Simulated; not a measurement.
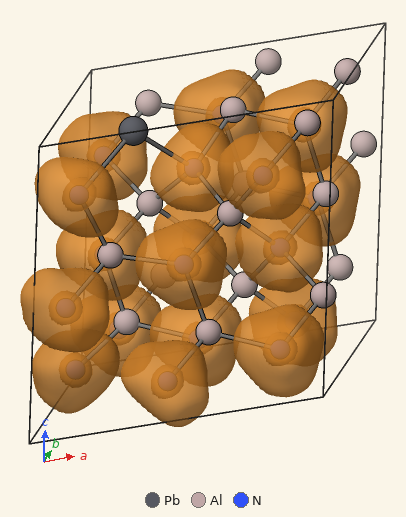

Al17PbN18 (cell with a defect). Isosurface of the electron localisation function at 0.65 (orange), seen slightly off an axis. Only the valence region is drawn (cores and ρ < 0.01 e/Å³ removed). Sticks mark near contacts.

Spin-polarised.

These are results of DFT PBE, scalar-relativistic, plane waves, PAW, not measurements.

Input

```
crystal:
  lattice:
    - [4.6953054387, -2.710835859, -5.0180193796]
    - [-4.6953054387, -2.710835859, -5.0180193796]
    - [0.0, 5.4216717179, -5.0180193796]
  atoms:
    - { symbol: Pb, position: [0.2780327949, 0.2780327949, 0.9446994615], spin: 0.2 }
    - { symbol: Al, position: [0.9446994615, 0.2780327949, 0.2780327949] }
    - { symbol: Al, position: [0.6113661282, 0.9446994615, 0.9446994615] }
    - { symbol: Al, position: [0.6113661282, 0.2780327949, 0.6113661282] }
    - { symbol: Al, position: [0.2780327949, 0.9446994615, 0.2780327949] }
    - { symbol: Al, position: [0.9446994615, 0.6113661282, 0.9446994615] }
    - { symbol: Al, position: [0.9446994615, 0.9446994615, 0.6113661282] }
    - { symbol: Al, position: [0.6113661282, 0.6113661282, 0.2780327949] }
    - { symbol: Al, position: [0.2780327949, 0.6113661282, 0.6113661282] }
    - { symbol: Al, position: [0.889143906, 0.2224772393, 0.889143906] }
    - { symbol: Al, position: [0.5558105727, 0.2224772393, 0.2224772393] }
    - { symbol: Al, position: [0.2224772393, 0.889143906, 0.889143906] }
    - { symbol: Al, position: [0.2224772393, 0.2224772393, 0.5558105727] }
    - { symbol: Al, position: [0.889143906, 0.889143906, 0.2224772393] }
    - { symbol: Al, position: [0.5558105727, 0.5558105727, 0.889143906] }
    - { symbol: Al, position: [0.5558105727, 0.889143906, 0.5558105727] }
    - { symbol: Al, position: [0.2224772393, 0.5558105727, 0.2224772393] }
    - { symbol: Al, position: [0.889143906, 0.5558105727, 0.5558105727] }
    - { symbol: "N", position: [0.150856094, 0.150856094, 0.8175227607], spin: 0.2 }
    - { symbol: "N", position: [0.8175227607, 0.150856094, 0.150856094] }
    - { symbol: "N", position: [0.4841894273, 0.8175227607, 0.8175227607] }
    - { symbol: "N", position: [0.4841894273, 0.150856094, 0.4841894273] }
    - { symbol: "N", position: [0.150856094, 0.8175227607, 0.150856094] }
    - { symbol: "N", position: [0.8175227607, 0.4841894273, 0.8175227607] }
    - { symbol: "N", position: [0.8175227607, 0.8175227607, 0.4841894273] }
    - { symbol: "N", position: [0.4841894273, 0.4841894273, 0.150856094] }
    - { symbol: "N", position: [0.150856094, 0.4841894273, 0.4841894273] }
    - { symbol: "N", position: [0.0953005385, 0.4286338718, 0.0953005385], spin: 0.2 }
    - { symbol: "N", position: [0.7619672051, 0.4286338718, 0.4286338718] }
    - { symbol: "N", position: [0.4286338718, 0.0953005385, 0.0953005385], spin: 0.2 }
    - { symbol: "N", position: [0.4286338718, 0.4286338718, 0.7619672051], spin: 0.2 }
    - { symbol: "N", position: [0.0953005385, 0.0953005385, 0.4286338718] }
    - { symbol: "N", position: [0.7619672051, 0.7619672051, 0.0953005385] }
    - { symbol: "N", position: [0.7619672051, 0.0953005385, 0.7619672051] }
    - { symbol: "N", position: [0.4286338718, 0.7619672051, 0.4286338718] }
    - { symbol: "N", position: [0.0953005385, 0.7619672051, 0.7619672051] }
  host:
    lattice:
      - [3.1302036258, 0.0, 0.0]
      - [-1.5651018129, 2.710835859, 0.0]
      - [0.0, 0.0, 5.0180193796]
    atoms:
      - { symbol: Al, position: [0.6666666667, 0.3333333333, 0.4992349487] }
      - { symbol: Al, position: [0.3333333333, 0.6666666667, 0.9992349487] }
      - { symbol: "N", position: [0.6666666667, 0.3333333333, 0.8807650513] }
      - { symbol: "N", position: [0.3333333333, 0.6666666667, 0.3807650513] }
basis:
  ecutwfc: 420
  xc_grid: 2
kpoints:
  mp_grid: { grid: [2, 2, 2], shift: [0.5, 0.5, 0.5] }
hamiltonian:
  xc: pbe
scf:
  occupations: { method: gaussian, width: 0.02 }
  lower_state_search: "off"
output:
  forces: true
  stress: false
  eigenvalues: true
  populations: true
  charged_corrections:
    defect_position: [0.27803279, 0.27803279, 0.94469946]
    epsilon: [[8.2882, 0.0, 0.0], [0.0, 8.2882, 0.0], [0.0, 0.0, 9.8362]]
  write_density: true
  write_potential: true
  elf: true
  volumetric_format: npy
magnetization:
  spin_polarized: true
relax:
  adjacent_minimum: "off"
  f_tol: 0.03
  max_steps: 40
```

Launched as:

```sh
dft run input.yaml --threads 8 --pin off --max-ram 16384MiB --backend cpu --events-out ev --progress --plain --runs-dir out
```

The fields are those of the run's last geometry, not of the input's.

What do the ELF domains correspond to?

The surface consists of 18 regions on N in which the atom's valence shell and bonds are merged, counted in one cell of 36 atoms. Regions shared between cells count once. Along the contacts the grid gives the following. Al–N (1.86 Å): the ELF peaks at about 0.90 between the atoms (a shared but strongly polarised pair). Pb–N (2.22 Å): the ELF peaks at about 0.75 in the valence shell of N, 0.6 Å from its nucleus, and is about 0.25 at the midpoint.

Timing: the PBE relaxation behind this (36 atoms in its input) took 43 s (wall time) on 8 threads of Arm Neoverse V1, with a peak memory of 1.2 GiB. The machine was shared, and the program was a development build.
